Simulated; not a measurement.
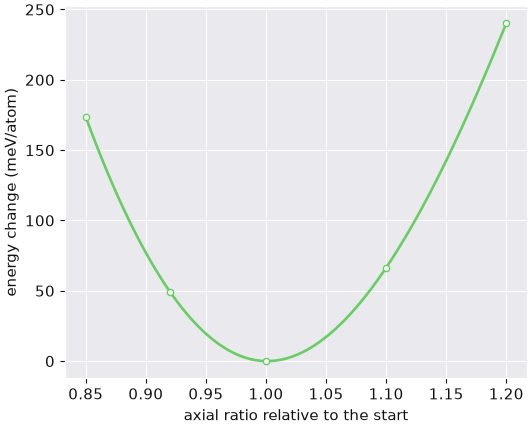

Plotted: energy change against relative axial ratio for Co, space group P6_3/mmc (No. 194).

Structure:
```xyz
2
Lattice="2.4564 0.0000 0.0000 -1.2282 2.1273 0.0000 0.0000 0.0000 3.9695" Properties=species:S:1:pos:R:3 pbc="T T T"
Co    1.2282    0.7091    0.9924
Co    0.0000    1.4182    2.9771
```

Computed with an electronic-structure code: deformation of a crystal at fixed volume, lengths along the axis scaled against those across it, fractional coordinates fixed, by plane-wave density functional theory with PAW datasets, free energies less that of the undisturbed cell, pressure positive in compression; scalar-relativistic. Level: PBEsol, collinear spin.

- wave cutoff: 420 eV
- k mesh: 30×30×16
- occupations: Gaussian
- smearing width: 0.15 eV
- k shift: (0, 0, 0) (mesh steps)
- start: relaxed
- path: axial
- axis direction: (0, 0, 1) (Cartesian unit vector)

From this curve and the settings, what does the calculation give for the pressure and total moment at the same points?

The pressure goes from 5.5 GPa at relative axial ratio 0.85 to 10.5 GPa at 1.20, not monotonically, with a low of 0.0 GPa at 1.00. The total moment rises from 2.985 μB/cell at relative axial ratio 0.85 to 3.228 μB/cell at 1.20.

```csv
axial ratio relative to the start,pressure (GPa),total moment (μB/cell)
0.85,5.5,2.985
0.92,1.7,3.096
1.00,0.0,3.143
1.10,3.0,3.201
1.20,10.5,3.228
```

Keep in mind: state may not be the lowest; the atomic fractions, and in a volume scan the shape, are frozen while scaling, which makes layered, chain and framework solids too stiff.

Timing: 5 of the runs behind this (PBEsol single point; inputs of 2 atoms) took 64 to 78 s of wall time each (median 70 s), on one thread of Intel Xeon Platinum 8259CL (Skylake/Cascade Lake). Launch command: `dft run input.yaml --threads 1 --pin off --max-ram 2560MiB --backend cpu --events-out ev --progress --plain --runs-dir out`. The hosts were shared with other jobs. The program was a development build.
